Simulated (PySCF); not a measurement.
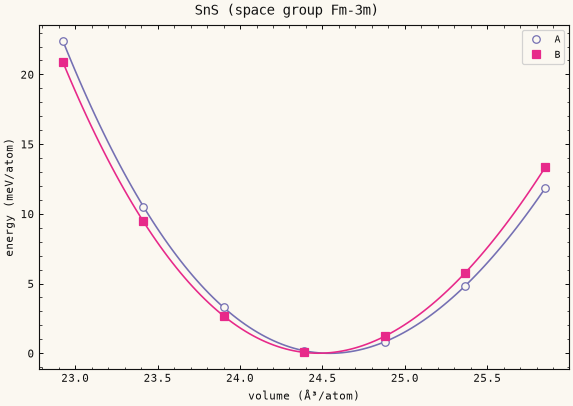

The figure shows the energy against volume, with one curve for each functional, for SnS (space group Fm-3m). The labels are replaced by letters. In alphabetical order the cases are: LDA; PBEsol.

How it was computed, with PySCF 2.14.0: periodic DFT in Gaussian orbitals, no spin polarisation; energies at scaled volumes of the given cell, shape and fractions fixed, counted from the fit's minimum, third-order Birch-Murnaghan fit. All runs: no spin polarisation.

k mesh 5×5×5; occupations Fermi–Dirac; smearing width 0.05 eV; potentials DZVP MOLOPT SR/GTH PBE; density cutoff 66 Ha.

Which letter stands for which functional?

A: PBEsol; B: LDA.

Timing: of two timed runs behind this (inputs of 2 atoms), the shorter took 89 s of wall time and the longer 91 s, on 4 threads of Intel Xeon 6975P-C (Granite Rapids). The hosts were shared with other jobs, which can slow a run.
